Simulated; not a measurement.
# SrCoO3: structure and electronic properties

This session takes SrCoO3 and sets out to find the equilibrium cell, compute bands, density of states and charges and compare with the cell as listed.

Program: an electronic-structure code. Level of theory: DFT PBE, scalar-relativistic, plane waves, PAW. These are calculated values, not measurements.

**Experimental background.**

“Control of Oxygen Vacancy Ordering in Brownmillerite Thin Films via Ionic Liquid Gating”, 2022, pmc:9047007 quotes, for a bulk crystal of SrCoO3: lattice constant a 3.836 Å.

The runs below are set against these values where they give the same quantity.

### 1 The system as given

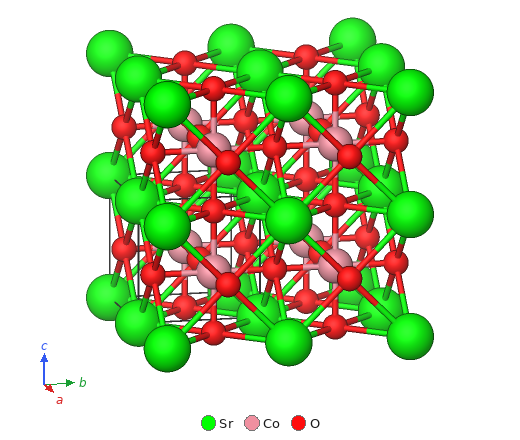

The starting structure, seen slightly off an axis (strontium green, cobalt pink, oxygen red). 2×2×2 cells are drawn. Atoms on the faces are drawn again on the opposite ones.

Structure file:

```
Sr Co O
1.0
     3.82890    0.00000    0.00000
     0.00000    3.82890    0.00000
     0.00000    0.00000    3.82890
Sr Co O
1 1 3
Direct
  0.00000 0.00000 0.00000
  0.50000 0.50000 0.50000
  0.50000 0.50000 0.00000
  0.00000 0.50000 0.50000
  0.50000 0.00000 0.50000
```

The structure comes from the Crystallography Open Database.

### 2 Probe: one point at the start

Input file input.yaml:

```yaml
crystal:
  lattice:
    - [3.8289, 0.0, 0.0]
    - [0.0, 3.8289, 0.0]
    - [0.0, 0.0, 3.8289]
  atoms:
    - { symbol: Sr, position: [0.0, 0.0, 0.0] }
    - { symbol: Co, position: [0.5, 0.5, 0.5], spin: 3.0 }
    - { symbol: O, position: [0.5, 0.5, 0.0] }
    - { symbol: O, position: [0.0, 0.5, 0.5] }
    - { symbol: O, position: [0.5, 0.0, 0.5] }
basis:
  ecutwfc: 420
kpoints:
  mp_grid: { grid: [6, 6, 6] }
hamiltonian:
  xc: pbe
scf:
  occupations: { method: gaussian, width: 0.1 }
  lower_state_search: "off"
output:
  forces: true
  stress: true
  eigenvalues: true
  populations: true
magnetization:
  spin_polarized: true
```

Run with:

```
$ dft run input.yaml --threads 1 --pin off --max-ram 2560MiB --backend cpu --events-out ev --progress --plain --runs-dir out
```

Log, cut to the lines that bear on the results:

```text
[...]
SCF converged after 18 iterations
Magnetization: 2.5345 μB (23.7673 up, 21.2327 down)
Absolute magnetization: 2.5742 μB (∫|ρ↑−ρ↓|, with the PAW one-centre terms)
Spin contamination: 0.0305 ħ² per cell (⟨S²⟩ above its minimum at these occupations)
Per-site moments (μB) at R_I (Å): [(0.009434363864808821, 1.1168194762251336), (1.791839418513837, 0.789710625), (0.1804016337354148, 0.789710625), (0.18040163373541582, 0.789710625), (0.18040163373541518, 0.789710625)]
Free energy (F): -10373.711699 eV
[...]
E sigma→0 (E₀):  -10373.697269 eV
Entropy (-TS):   -0.028860 eV (-5.772 meV/atom)
Fermi energy:    10.667028 eV
[...]
--- Forces (eV/Å), atoms counted from 1 ---
[...]
  atom   2  Co     0.00000000    -0.00000000    -0.00000000
  atom   3  O      0.00000000    -0.00000000    -0.00000000
  atom   4  O      0.00000000     0.00000000    -0.00000000
  atom   5  O      0.00000000    -0.00000000    -0.00000000
[...]
--- Stress (GPa, compression-positive) ---
        0.162621       0.000000       0.000000
       -0.000000       0.162621       0.000000
       -0.000000       0.000000       0.162621
  P = ⅓ Tr σ = 0.1626 GPa (1.626 kbar)
--- Band table (eV; the first three rows and the last of 40) ---
[...]
--- Löwdin populations: 5 sites ---
  site symbol       q [e]    m [muB]
     0     Sr      8.2906     0.0084
     1     Co     15.7055     1.7665
     2      O      6.8842     0.2504
     3      O      6.8842     0.2504
     4      O      6.8842     0.2504
  spilling = 0.007806 (of n_electrons = 45.000000)
```

Run time: 3.8 s. Hardware: 1 thread of Intel Xeon 6975P-C (Granite Rapids), shared host; peak memory 0.41 GiB.

Per atom:

```
atom  moment in the atom's sphere (μB)  Löwdin electrons
 Sr1                              0.01              8.29
 Co2                              1.79             15.71
  O3                              0.18              6.88
  O4                              0.18              6.88
  O5                              0.18              6.88
```

The Löwdin counts miss 0.35 of the 45 electrons, which the atomic orbitals do not span, so they are no charges.

From the probe: pressure 0.2 GPa, largest force 0.00 eV/Å, gap on this mesh none (metal). The gap decides the next run's mesh: 10×10×10 points.

### 3 Relaxing cell and atoms

Input file input.yaml:

```yaml
crystal:
  lattice:
    - [3.8289, 0.0, 0.0]
    - [0.0, 3.8289, 0.0]
    - [0.0, 0.0, 3.8289]
  atoms:
    - { symbol: Sr, position: [0.0, 0.0, 0.0] }
    - { symbol: Co, position: [0.5, 0.5, 0.5], spin: 1.97 }
    - { symbol: O, position: [0.5, 0.5, 0.0], spin: 0.2 }
    - { symbol: O, position: [0.0, 0.5, 0.5], spin: 0.2 }
    - { symbol: O, position: [0.5, 0.0, 0.5], spin: 0.2 }
basis:
  ecutwfc: 420
kpoints:
  mp_grid: { grid: [10, 10, 10] }
hamiltonian:
  xc: pbe
scf:
  occupations: { method: gaussian, width: 0.1 }
output:
  forces: true
  stress: true
  eigenvalues: true
  populations: true
magnetization:
  spin_polarized: true
relax:
  adjacent_minimum: "off"
  f_tol: 0.005
  max_steps: 80
  cell: { stress_tol: 0.05 }
```

Run with:

```
$ dft run input.yaml --threads 1 --pin off --max-ram 2560MiB --backend cpu --events-out ev --progress --plain --runs-dir out
```

Log, cut to the lines that bear on the results:

```text
Warning: RAYON_NUM_THREADS=1 ignored (pool sized by the plan → 1); use --threads N
[...]
Pseudopotentials: kind: paw
Pseudopotential: Sr, paw, valence charge 10, recommended cutoff 420 eV (normal), Sr.paw
Pseudopotential: Co, paw, valence charge 17, recommended cutoff 420 eV (normal), Co.paw
Pseudopotential: O, paw, valence charge 6, recommended cutoff 420 eV (normal), O.paw
Functional definition: PBE
[...]
Crystal: 5 atoms, lattice volume = 56.133 Å³
[...]
    - [0.0, 0.0, 3.8289]
  atoms:
    - { symbol: Sr, position: [0.0, 0.0, 0.0] }
    - { symbol: Co, position: [0.5, 0.5, 0.5] }
    - { symbol: O, position: [0.5, 0.5, 0.0] }
    - { symbol: O, position: [0.0, 0.5, 0.5] }
    - { symbol: O, position: [0.5, 0.0, 0.5] }
--- Löwdin populations: 5 sites ---
  site symbol       q [e]    m [muB]
     0     Sr      8.2899     0.0091
     1     Co     15.7105     1.7571
     2      O      6.8830     0.2376
     3      O      6.8830     0.2376
     4      O      6.8830     0.2376
  spilling = 0.007789 (of n_electrons = 45.000000)
```

It took 14 s on 1 thread of Intel Xeon 6975P-C (Granite Rapids), shared host; peak memory 0.51 GiB.

The steps of the relaxation:

| step | energy from step 1 (eV/cell) | largest force component (eV/Å) | pressure (GPa) | volume (Å³) |
| --- | --- | --- | --- | --- |
| 1 | 0.0000 | 0.0000 | -0.02 | 56.13 |
| 2 | 0.0000 | 0.0000 | -0.02 | 56.13 |

Step 1 is the start. Step 2 repeats the geometry before it on a plane-wave basis chosen anew for that cell, so its energy need not be comparable with the rows above.

|  | before | after | change |
| --- | --- | --- | --- |
| a (Å) | 3.829 | 3.829 | 0.0 % |
| b (Å) | 3.829 | 3.829 | 0.0 % |
| c (Å) | 3.829 | 3.829 | 0.0 % |
| volume (Å³/atom) | 11.23 | 11.23 | 0.0 % |
| shortest distance (Å) | 1.914 | 1.914 | 0.0 % |
| space group (0.01 Å) | Pm-3m | Pm-3m | same |

Forces and stress were held to the start's 48 operations: a distortion of lower symmetry was not tested.

Site by site:

```
atom  moment in the atom's sphere (μB)  Löwdin electrons
 Sr1                              0.01              8.29
 Co2                              1.78             15.71
  O3                              0.17              6.88
  O4                              0.17              6.88
  O5                              0.17              6.88
```

The Löwdin counts miss 0.35 of the 45 electrons, which the atomic orbitals do not span, so they are no charges.

### 4 Changing settings: starting moments, ecutwfc 600 eV, n_extra_bands 16

Input file input.yaml:

```yaml
crystal:
  lattice:
    - [3.8289, 0.0, 0.0]
    - [0.0, 3.8289, 0.0]
    - [0.0, 0.0, 3.8289]
  atoms:
    - { symbol: Sr, position: [0.0, 0.0, 0.0] }
    - { symbol: Co, position: [0.5, 0.5, 0.5], spin: -1.97 }
    - { symbol: O, position: [0.5, 0.5, 0.0], spin: -0.2 }
    - { symbol: O, position: [0.0, 0.5, 0.5], spin: 0.2 }
    - { symbol: O, position: [0.5, 0.0, 0.5], spin: -0.2 }
basis:
  ecutwfc: "600 eV"
kpoints:
  mp_grid: { grid: [10, 10, 10] }
hamiltonian:
  xc: pbe
scf:
  occupations: { method: gaussian, width: 0.1 }
  n_extra_bands: 16
output:
  forces: true
  eigenvalues: true
  stress: true
magnetization:
  spin_polarized: true
```

Run with:

```
$ dft run input.yaml --threads 1 --pin off --max-ram 2560MiB --backend cpu --events-out ev --progress --plain --runs-dir out
```

Log:

```text
Warning: RAYON_NUM_THREADS=1 ignored (pool sized by the plan → 1); use --threads N
scf.n_extra_bands = 16 over 23 filled bands (N_el = 45.0): the run solves 39 bands
Engine: dft, x86_64-unknown-linux-gnu
Pseudopotentials: kind: paw
Pseudopotential: Sr, paw, valence charge 10, recommended cutoff 420 eV (normal), Sr.paw
Pseudopotential: Co, paw, valence charge 17, recommended cutoff 420 eV (normal), Co.paw
Pseudopotential: O, paw, valence charge 6, recommended cutoff 420 eV (normal), O.paw
Functional definition: PBE
  parameter kappa = 0.804
  parameter beta = 0.06672455060314922
  exchange = pbe_x(kappa = kappa, mu = beta*pi^2/3)
  correlation = pbe_c(beta = beta)
Crystal: 5 atoms, lattice volume = 56.133 Å³
Basis set: ecut = 600 eV, 1863 PW (Γ), exchange–correlation on 64×64×64 points (8 copies of the dense FFT grid, shifted against one another)
Bands: 39, of which v1, the nominal top of the filled ones, is band 23 counted from 1 (22 counted from 0)
Symmetry: 16 space group operations
Space group: P4/mmm (ITA 123), of the structure as read, at distance tolerance 3.8e-5 Å
Magnetic group: BNS 123.339 (UNI 999), of the structure as read, at distance tolerance 3.8e-5 Å
k-points: 126 of 1000
Non-local potential: Sr, projectors of the file, l = 0: 3, l = 1: 2, l = 2: 2
Non-local potential: Co, projectors of the file, l = 0: 3, l = 1: 2, l = 2: 3, l = 3: 1
Non-local potential: O, projectors of the file, l = 0: 2, l = 1: 2, l = 2: 1
PAW form: soft (Blöchl's): semilocal exchange-correlation on the pseudo side does not see the compensation charge
PAW one-centre angular grid: Sr, 110 points (default); XC on 64 Gauss nodes
PAW one-centre angular grid: Co, 590 points (default); XC on 64 Gauss nodes
PAW one-centre angular grid: O, 110 points (default); XC on 64 Gauss nodes
Initial density: superposition of atomic densities (chi_scale 0.1, normalization cell, long waves kept (reshape's long-wave potential 0.00 eV rms))
Starting moments: Σ|m| = 2.57 μB on 4 of 5 sites
Initial wavefunctions: pseudopotential atomic-orbital guess
Functional: x = pbe(κ = 0.804, μ = 0.2195149727645171), c = pbe(β = 0.06672455060314922)
SCF iter   1: F=—  HF=-10371.617283 eV  |F-HF|=—  |Δ(HF+E_count)|=         —  Δρ=5.97e-2 (↑5.97e-2 ↓5.47e-2)  dr2=5.81e0  dr2_m=2.01e-1  M=-2.406 μB ∫|m|=2.414 μB  β_m=0.30  ethr=3.10e-3  ⟨swp⟩=6.4  Hψ=48990  notcnv=0  defer=1491
Mixer restart at iter 1: flushing history
preconditioner: auto → Kerker (q_TF=auto, 2.630 Å⁻¹)  [metal: Δε(μ)=0.002 eV  Ē_g=17.736 eV  σ=0.100 eV  W_gap=0.01  n_scr=18 (ndim 8)  ℏωp=29.3 eV  f_vac=0.000  D(μ)=4.36/eV (n_scr^D=56)]
spin=Collinear: Kerker preconditioning applied to the charge; magnetization (m = ρ↑ − ρ↓) channel mixes plain (no charge-response kernel on spin).
SCF iter   2: F=—  HF=-10371.441862 eV  |F-HF|=—  |Δ(HF+E_count)|=   1.75e-1  Δρ=3.36e-2 (↑3.36e-2 ↓3.12e-2)  dr2=1.92e0  dr2_m=1.46e-1  M=-2.445 μB ∫|m|=2.460 μB  β_m=0.44  ethr=3.10e-3  ⟨swp⟩=2.5  Hψ=16452  notcnv=0  defer=2037
SCF iter   3: F=—  HF=-10372.671124 eV  |F-HF|=—  |Δ(HF+E_count)|=    1.23e0  Δρ=1.73e-2 (↑1.32e-2 ↓1.73e-2)  dr2=3.88e-1  dr2_m=3.80e-2  M=-2.484 μB ∫|m|=2.512 μB  β_m=0.60  ethr=3.10e-3  ⟨swp⟩=2.4  Hψ=13628  notcnv=0  defer=2016
SCF iter   4: F=—  HF=-10373.654659 eV  |F-HF|=—  |Δ(HF+E_count)|=   9.84e-1  Δρ=1.53e-2 (↑1.53e-2 ↓9.89e-3)  dr2=2.79e-1  dr2_m=7.86e-3  M=-2.492 μB ∫|m|=2.534 μB  β_m=0.64  ethr=8.61e-4  ⟨swp⟩=2.9  Hψ=17654  notcnv=0  defer=1981
SCF iter   5: F=—  HF=-10373.771668 eV  |F-HF|=—  |Δ(HF+E_count)|=   1.17e-1  Δρ=3.17e-3 (↑3.06e-3 ↓3.17e-3)  dr2=1.11e-2  dr2_m=6.76e-5  M=-2.491 μB ∫|m|=2.538 μB  β_m=0.82  ethr=6.20e-4  ⟨swp⟩=2.3  Hψ=15490  notcnv=0  defer=1977
SCF iter   6: F=—  HF=-10373.778509 eV  |F-HF|=—  |Δ(HF+E_count)|=   6.84e-3  Δρ=4.91e-3 (↑4.91e-3 ↓8.79e-4)  dr2=1.13e-2  dr2_m=2.44e-3  M=-2.489 μB ∫|m|=2.534 μB  β_m=0.82  ethr=2.46e-5  ⟨swp⟩=2.1  Hψ=15429  notcnv=0  defer=1953
SCF iter   7: F=—  HF=-10373.780220 eV  |F-HF|=—  |Δ(HF+E_count)|=   1.71e-3  Δρ=2.38e-3 (↑2.38e-3 ↓6.36e-4)  dr2=3.53e-3  dr2_m=5.06e-4  M=-2.488 μB ∫|m|=2.532 μB  β_m=0.91  ethr=2.46e-5  ⟨swp⟩=1.6  Hψ=10792  notcnv=0  defer=1961
SCF iter   8: F=—  HF=-10373.780067 eV  |F-HF|=—  |Δ(HF+E_count)|=   1.53e-4  Δρ=3.51e-4 (↑3.51e-4 ↓2.95e-4)  dr2=1.21e-4  dr2_m=1.33e-6  M=-2.488 μB ∫|m|=2.533 μB  β_m=0.96  ethr=7.84e-6  ⟨swp⟩=2.3  Hψ=13304  notcnv=0  defer=1963
SCF iter   9: F=—  HF=-10373.780114 eV  |F-HF|=—  |Δ(HF+E_count)|=   4.69e-5  Δρ=2.27e-4 (↑2.27e-4 ↓4.20e-5)  dr2=3.35e-5  dr2_m=5.79e-6  M=-2.488 μB ∫|m|=2.533 μB  β_m=0.98  ethr=2.70e-7  ⟨swp⟩=2.0  Hψ=14016  notcnv=0  defer=1963
SCF iter  10: F=—  HF=-10373.780383 eV  |F-HF|=—  |Δ(HF+E_count)|=   2.69e-4  Δρ=1.14e-4 (↑1.14e-4 ↓3.28e-5)  dr2=9.99e-6  dr2_m=9.28e-7  M=-2.488 μB ∫|m|=2.533 μB  β_m=0.99  ethr=7.45e-8  ⟨swp⟩=1.2  Hψ=10476  notcnv=0  defer=1963
SCF iter  11: F=—  HF=-10373.780383 eV  |F-HF|=—  |Δ(HF+E_count)|=   5.17e-7  Δρ=1.39e-5 (↑1.39e-5 ↓8.30e-6)  dr2=1.47e-7  dr2_m=3.80e-8  M=-2.488 μB ∫|m|=2.533 μB  β_m=0.99  ethr=2.22e-8  ⟨swp⟩=1.7  Hψ=10738  notcnv=0  defer=1963
SCF iter  12: F=—  HF=-10373.780383 eV  |F-HF|=—  |Δ(HF+E_count)|=   5.59e-8  Δρ=5.53e-6 (↑5.14e-6 ↓5.53e-6)  dr2=4.46e-8  dr2_m=1.67e-10  M=-2.488 μB ∫|m|=2.533 μB  β_m=0.87  ethr=3.27e-10  ⟨swp⟩=2.0  Hψ=14216  notcnv=0  defer=1963
SCF iter  13: F=-10373.780383 eV  HF=-10373.780383 eV  |F-HF|=5.57e-8  |Δ(HF+E_count)|=   1.12e-8  Δρ=8.81e-6 (↑8.81e-6 ↓2.67e-6)  dr2=6.34e-8  dr2_m=6.19e-9  M=-2.488 μB ∫|m|=2.533 μB  ethr=9.92e-11  ⟨swp⟩=10.8  Hψ=54640  notcnv=0
SCF 1 converged in 13 iterations: F = -10373.780383 eV  dr2 = 6.34e-8
SCF converged after 13 iterations
Magnetization: -2.4880 μB (21.2560 up, 23.7440 down)
Absolute magnetization: 2.5337 μB (∫|ρ↑−ρ↓|, with the PAW one-centre terms)
Spin contamination: 0.0326 ħ² per cell (⟨S²⟩ above its minimum at these occupations)
Per-site moments (μB) at R_I (Å): [(-0.009542904223580746, 1.1168194762251336), (-1.7807979821384037, 0.789710625), (-0.16922538387344638, 0.789710625), (-0.1692229060698244, 0.789710625), (-0.16922538387344654, 0.789710625)]
Free energy (F): -10373.780383 eV
Harris-Foulkes:  -10373.780383 eV  (|F-HF|=5.57e-8)
Internal energy: -10373.762852 eV  (E = F + TS)
E sigma→0 (E₀):  -10373.771618 eV
Entropy (-TS):   -0.017530 eV (-3.506 meV/atom)
Fermi energy:    10.635265 eV
--- Per-component energies (eV) ---
  E_band       = -400.662786
  E_kinetic    = 1216.907940
  E_local      = -5359.100441  (includes V_loc(G=0)·N_el)
  E_nonlocal   = 794.659124
  E_hartree    = 2108.074963
  E_xc         = -553.645012
  E_vxc        = -649.718771  (∫ρ·V_xc dr)
  E_paw        = -4675.021076  (= ΣΔE_a)
  E_vpaw       = -619.548979  (= ΣTr[D̂ρ^β])
  E_aug_tail   = 0.001856  (compensation charges beyond the density's cutoff)
  E_ewald      = -3905.640205
  E_smearing   = -0.017530  (= −TS)
  E_closure    = 0.000000  (closes the sum)
  Σ components = -10373.780383   (vs F -10373.780383, Δ=0.00e0)
--- Forces (eV/Å), atoms counted from 1 ---
  atom   1  Sr     0.00000000     0.00000000     0.00000000
  atom   2  Co     0.00000000     0.00000000     0.00000000
  atom   3  O     -0.00000000     0.00000000     0.00000000
  atom   4  O      0.00000000     0.00000000     0.00000000
  atom   5  O     -0.00000000     0.00000000     0.00000000
  max |Σ_I F_I| component: 8.68e-30 eV/Å
--- Stress (GPa, compression-positive) ---
       -0.041508       0.000000       0.000000
        0.000000      -0.041623       0.000000
        0.000000       0.000000      -0.041623
  P = ⅓ Tr σ = -0.0416 GPa (-0.416 kbar)
--- Band table (eV; the first three rows and the last of 252) ---
  k-point 0 ↑: bands = ["-84.6431", "-47.8960", "-47.8960", "-47.8960", "-22.1100", "-7.7864", "-6.1641", "-6.1641", "-4.1199", "-4.1199", "-4.1199", "6.2958", "6.2958", "6.2958", "9.1756", "9.1756", "9.1756", "9.1815", "9.1815", "9.1815", "9.8370", "9.8370", "9.8370", "10.3327", "10.3327", "16.0268", "16.0268", "17.1133", "18.7091", "18.7091", "18.7091", "21.5387", "27.6094", "27.6094", "27.6094", "30.3625", "30.3625", "30.3625", "32.2900"]
  k-point 1 ↑: bands = ["-84.6431", "-47.8961", "-47.8960", "-47.8960", "-22.1070", "-7.7817", "-6.2171", "-6.1598", "-4.1129", "-4.1129", "-4.0469", "6.1381", "6.2980", "6.2980", "8.6935", "8.6935", "9.0861", "9.1793", "9.3672", "9.4831", "9.4831", "9.9794", "9.9794", "10.3340", "10.8203", "16.2002", "16.2156", "17.3567", "18.7207", "18.8514", "18.8514", "21.6936", "27.4692", "27.5836", "27.5836", "29.6938", "30.1932", "30.1932", "31.3805"]
  k-point 2 ↑: bands = ["-84.6431", "-47.8964", "-47.8960", "-47.8960", "-22.0991", "-7.7767", "-6.3266", "-6.1486", "-4.0946", "-4.0946", "-3.8776", "5.7612", "6.3053", "6.3053", "8.2173", "8.2173", "8.7702", "8.8539", "9.1892", "9.4836", "9.4836", "10.3365", "10.3584", "10.3584", "11.4422", "16.6844", "16.7054", "18.0272", "18.7517", "19.2311", "19.2311", "22.1227", "26.9930", "27.5140", "27.5140", "28.7057", "29.6720", "29.7820", "29.7820"]
  k-point 125 ↓: bands = ["-86.9265", "-50.1238", "-50.1237", "-50.1237", "-22.0363", "-6.7122", "-6.7122", "-6.7122", "-4.4490", "-4.4490", "-4.4490", "3.5620", "4.4581", "4.4582", "5.4929", "5.4929", "5.4929", "9.6155", "9.6155", "9.6155", "9.9637", "9.9637", "9.9638", "13.1468", "13.1468", "17.5765", "17.5765", "17.5765", "20.5166", "20.5166", "21.4494", "25.1732", "25.1732", "25.1732", "25.7046", "25.9124", "25.9124", "25.9124", "31.0900"]
```

Wall time 30 s (1 thread of Intel Xeon 6975P-C (Granite Rapids), shared host); peak memory 0.92 GiB.

```
    run     ending  energy change  pressure (GPa)  gap (eV)  abs. moment (μB)  force (eV/Å)  cycles  time
 step 3  converged              0             0.0      0.00              2.53          0.00       -  14 s
variant  converged  -4.5 meV/atom             0.0      0.00              2.53          0.00      13  30 s
```

Changing the spin start, cutoff and band count moves the energy by -4.5 meV/atom.

(Continued in part 2 of 3.)
